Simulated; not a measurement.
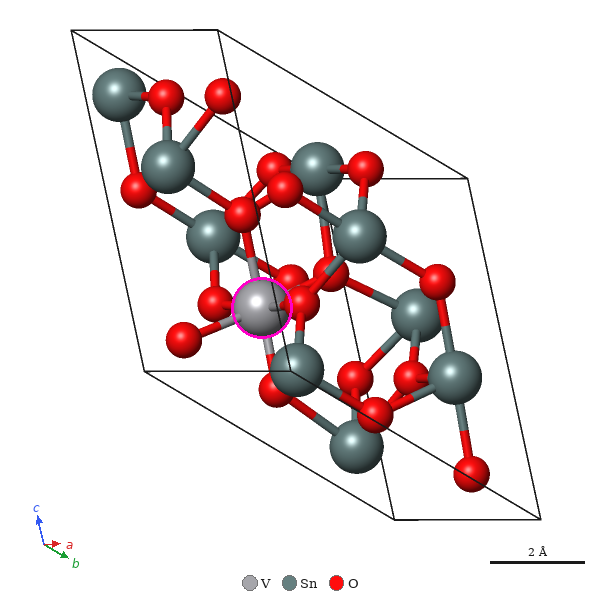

Ball-and-stick drawing of the structure, looking from a general direction. Atoms at the boundary of the supercell (the box) are drawn once for each face, edge or corner they touch. The host is SnO₂, in a cell of 24 sites, and the cell carries a charge of +1. A ring marks the defect's site.

What kind of defect was put in?

Answer. Vanadium on a tin site (a substitutional impurity). It is bonded to six O in a distorted octahedral arrangement at about 1.8 to 2.2 Å.

All computed values are from DFT PBE, scalar-relativistic, plane waves, PAW. Settings: a cutoff energy of 420 eV, a 3×3×3 k-point mesh, Gaussian smearing of 0.01 eV, collinear spins.

Does the defect leave unpaired spin?

Answer. No net moment in this solution.

The atoms were relaxed in the host's cell with DFT PBE, scalar-relativistic, plane waves, PAW.

Cost: the PBE relaxation behind this (24 atoms in its input) took 2.2 min of wall time on 4 threads of Arm Neoverse V1, with a peak memory of 1.6 GiB. The machine was shared with other jobs. The program was a development build.
